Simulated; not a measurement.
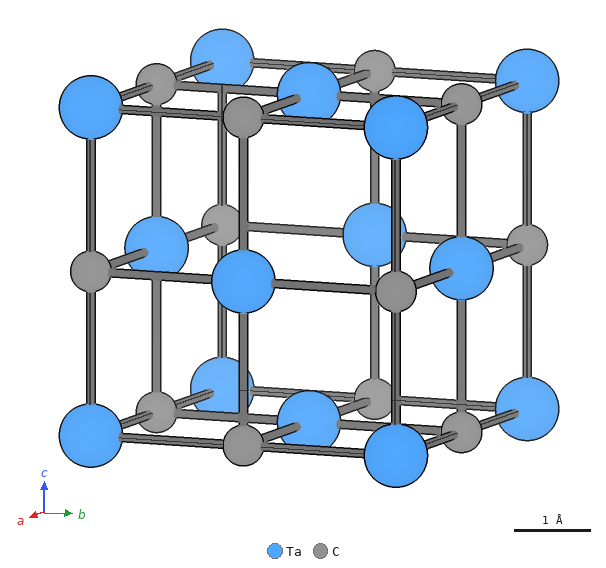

Shown here is a ball-and-stick view of the crystal, taken slightly off an axis. The conventional unit cell is drawn as a box. Cell: a = 4.42 Å, b = 4.42 Å, c = 4.42 Å, α = 90.00°, β = 90.00°, γ = 90.00°.

Provenance: a structure listed in the Materials Project. Earlier steps of the study may have refined or changed the cell and positions. It went into a calculation with the program.

Give a description of the structure.

Answer. The formula is Ta₄C₃. It belongs to space group Pm-3m (No. 221) and has a primitive cubic lattice. Cell content 4 Ta, 3 C; Z = 1. C bonds to six Ta in an octahedral arrangement at about 2.2 Å. Ta takes two kinds of site: 3c with four C in a square planar arrangement at about 2.2 Å; 1a with six C in an octahedral arrangement at about 2.2 Å. Some metal-metal contacts may not be counted. The bonds build a three-dimensional framework.

Level of theory and settings: DFT r2SCAN, scalar-relativistic, plane waves, PAW, wavefunction cutoff 500 eV, an 8×8×8 sampling of the Brillouin zone, Gaussian smearing of 0.1 eV, no spin polarisation.

What is the band gap, if any?

Answer. No gap: in this calculation bands cross the Fermi level.

What does a Bader analysis give?

Answer. Ta +1.34 to +2.07 e; C -2.04 e.

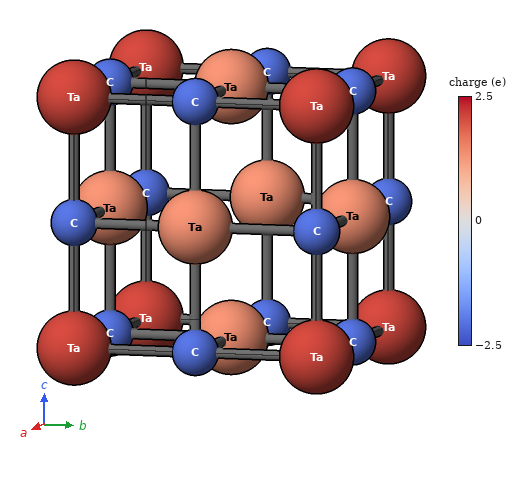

The atoms coloured by those charges. The run's cell of 7 atoms is drawn.

Does this geometry sit at a stationary point of the energy?

Answer. Yes. All forces vanish to within 0.01 eV/Å. The pressure is 0.0 GPa, close to zero.

Run time: the r2SCAN single point behind this (7 atoms in its input) took 79 s of wall time on 2 threads of virtual AMD Turin (Zen 5), with a peak memory of 0.71 GiB. Command: `dft run input.yaml --threads 2 --pin off --max-ram 5120MiB --backend cpu --events-out ev --progress --plain --runs-dir out`. The host was shared with other jobs. The program was a development build.
